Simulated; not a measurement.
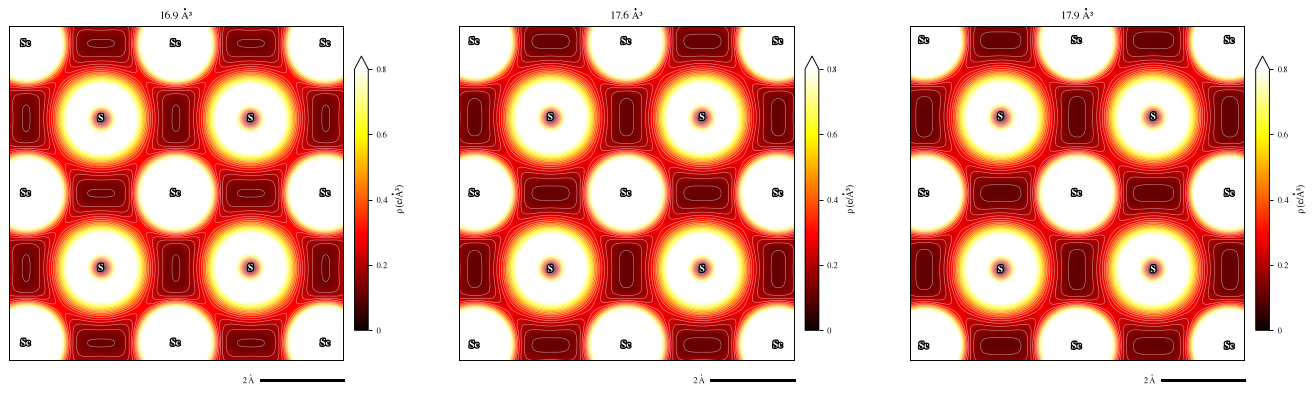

ScS. The valence charge density (pseudo) of cells scaled evenly to different volumes (given per atom above each panel), on the (110) plane of each (indices in the axes of the cell below), at one length scale and on one colour scale.

Computed without spin polarisation.

The calculation used an electronic-structure code, DFT, LDA, PAW with the program's default frozen-core files, scalar-relativistic.

In a PAW calculation such maps are meaningful between the atoms, not at the nuclei.

The largest cell:

```yaml
crystal:
  lattice:
    - [0.00000, 2.61699, 2.61699]
    - [2.61699, 0.00000, 2.61699]
    - [2.61699, 2.61699, 0.00000]
  atoms:
    - { symbol: Sc, position: [0.50000, 0.50000, 0.50000] }
    - { symbol: S, position: [0.00000, 0.00000, 0.00000] }
```

| volume (Å³/atom) | Sc–S contact in the plane (Å) | ρ at its midpoint (e/Å³) | pressure (GPa) | 
| --- | --- | --- | --- |
| 16.89 | 2.566 | 0.317 | −2.2 | 
| 17.23 | 2.583 | ? | ? | 
| 17.58 | 2.600 | 0.299 | −6.2 | 
| 17.92 | 2.617 | 0.290 | −7.9 | 

> What values belong in the row with question marks?

Over the known rows ln ρ falls by 1.74 per Å of Sc–S distance (a least-squares line), which gives 0.308 e/Å³ at 2.583 Å; the calculation gives 0.307 e/Å³. For the pressure, a straight line in volume between the neighbouring rows gives −4.2 GPa; the calculation gives −4.4.

Time and hardware: 4 timed runs behind this (inputs of 2 atoms) needed 2.9 to 11 s of wall time each, on one thread of Arm Neoverse V2. Launch command: `dft run input.yaml --threads 1 --pin off --max-ram 3072MiB --backend cpu --events-out ev --progress --plain --runs-dir out`. The hosts were shared with other jobs. The program was a development build.
